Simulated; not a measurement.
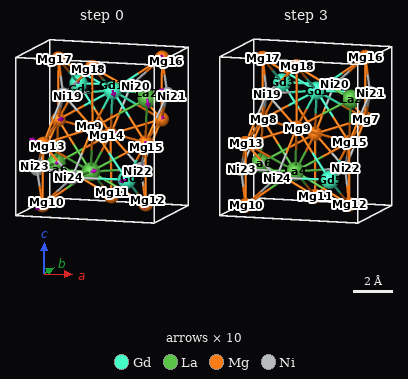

The structure of crystalline LaGdMg$_{4}$Ni$_{2}$ (set up in P1) before (left) and after (right) a relaxation, at one scale. The purple arrows give the displacements (the part carried along by the change of the cell is left out), magnified 10 times.

Style: ball-and-stick. Shown: the cell of the calculation, slightly off an axis.

Level of theory: DFT PBEsol, scalar-relativistic, plane waves, PAW. Settings: plane-wave cutoff 420 eV; k-point mesh 4 × 4 × 4; occupations gaussian; smearing width 0.05 eV; collinear spin; cell and atoms relaxed; force threshold 0.03 eV/Å; at most 45 steps.

**Summarise the run.**

The run was cut off at its time limit before it had confirmed the relaxation, so the last structure need not be the relaxed one. The energy falls by 3.7 meV per atom in 3 geometry steps. Largest force component: 0.3 eV/Å at the start, 0.047 eV/Å at the end. Pressure: 0.05 GPa at the start and 0.01 GPa at the end. The atom that moves furthest relative to the cell is Mg13 (0.083 Å roughly along [−3 0 1]). Largest moves by element: Mg 0.083 Å, Ni 0.054 Å, La 0.050 Å, Gd 0.048 Å. Cell: a 7.877 → 7.859 Å (−0.2 %), b 7.877 → 7.861 Å (−0.2 %), c 8.261 → 8.293 Å (+0.4 %). Volume −0.1 %. Near-neighbour distances that change, for instance: La2–Mg13 3.466 → 3.356 Å, Mg13–Ni24 2.623 → 2.717 Å, Gd5–Ni24 2.978 → 2.895 Å, Mg7–Mg13 3.246 → 3.170 Å.

The PBEsol cell relaxation behind this (24 atoms in its input) was stopped at its time limit after 18 min of wall time on 8 threads of Arm Neoverse V2, with a peak memory of 7.1 GiB. Launch command: `dft run input.yaml --threads 8 --pin off --max-ram 14336MiB --backend cpu --events-out ev --progress --plain --runs-dir out`. The host was shared, and the program was a development build.
